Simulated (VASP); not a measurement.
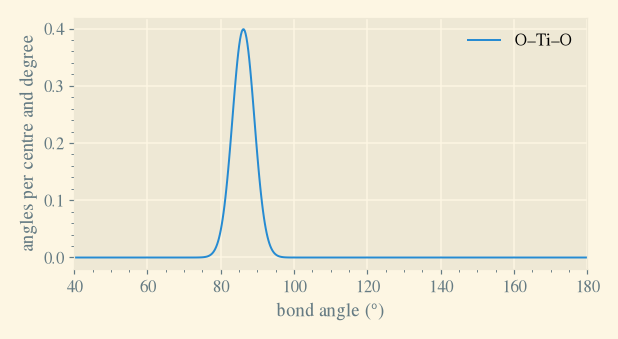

Bond-angle distributions computed from the structure of Ti2O; each angle is a Gaussian of σ = 3.0°. Bonds counted: O–Ti up to 2.74 Å. Structure used: an entry of the Crystallography Open Database, as set up for an electronic-structure calculation.

> Where do the angles cluster?

O–Ti–O: 86° (3 per centre)

The structure has space group P-3m1 (No. 164); other forms of this composition would give other results.

Run time: the PBE single point behind this (3 atoms in its input) took 31 s of wall time on one MPI rank of AMD EPYC 9R45 (Zen 5). Command: `mpirun -np 1 vasp_std > vasp.out`. The host was shared with other jobs, which can slow a run.
